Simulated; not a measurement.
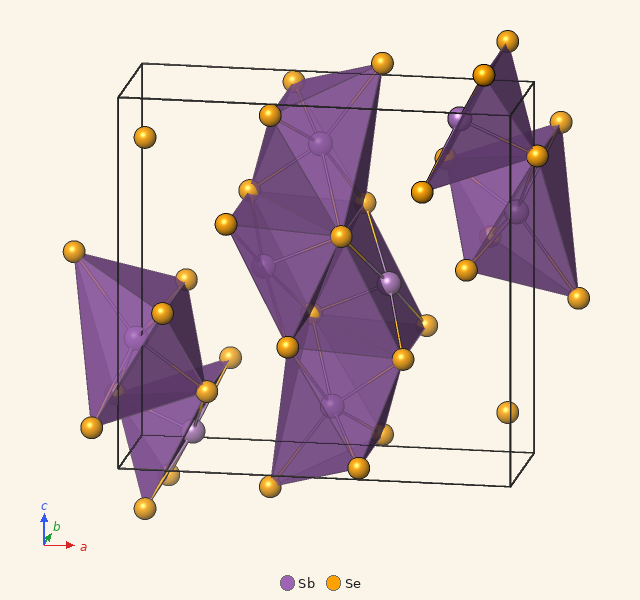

Structure drawing (polyhedral), viewed slightly off an axis. Lines trace the edges of the conventional unit cell. A few atoms beyond the faces are included.

Sb$_{2}$Se$_{3}$, space group Pnma (No. 62), a = 12.023 Å, b = 3.989 Å, c = 11.587 Å, α = 90.00°, β = 90.00°, γ = 90.00°. The model was built from a structure listed in the Materials Project. Earlier steps of the study may have refined or changed the cell and positions. It went into a calculation with the program.

This one geometry was computed with an electronic-structure code (DFT, plane waves, PAW) at five levels of theory: HSE06, PBE0, PBE, PBE with spin-orbit coupling and r2SCAN.

Which level gives the highest pressure at this volume, and what does that say about its equilibrium volume?

Answer. Highest: PBE (2.1 GPa) and PBE with spin-orbit coupling (2.1 GPa), which points to the largest equilibrium volume. Lowest, with the smallest volume: HSE06 (0.0 GPa) and PBE0 (-0.1 GPa). Levels within 0.5 GPa of each other can't be told apart.

How does the band gap change with the level of theory?

Answer. PBE with spin-orbit coupling: a gap of 0.81 eV, indirect; PBE: a gap of 0.89 eV, indirect; r2SCAN: a gap of 1.13 eV, indirect; HSE06: a gap of 1.40 eV, indirect; PBE0: a gap of 1.95 eV, indirect.

Collect the results in a table.

Answer.
| level | cutoff (eV) | k-mesh of the run's cell | gap (eV) | pressure (GPa) |
| --- | --- | --- | --- | --- |
| HSE06 | 420 | 2×4×2 | 1.40 | 0.0 |
| PBE0 | 420 | 2×4×2 | 1.95 | -0.1 |
| PBE | 420 | 2×6×2 | 0.89 | 2.1 |
| PBE with spin-orbit coupling | 420 | 2×6×2 | 0.81 | 2.1 |
| r2SCAN | 500 | 2×6×2 | 1.13 | 0.9 |

Gaps are taken on the k-mesh, the band path or extra points of each run.

Run times: 5 timed runs behind this (inputs of 20 atoms) took 12 s to 7.8 min of wall time each (median 36 s), on one NVIDIA H100 GPU, with 2 threads of AMD EPYC 7R13 (Zen 3). For example: r2SCAN single point, 12 s; PBE band structure, 27 s; HSE06 single point, 6.4 min; PBE0 single point, 7.8 min. The times give a sense of scale, and aren't a controlled comparison. The hosts were shared, so the times are rough. The program was a development build.
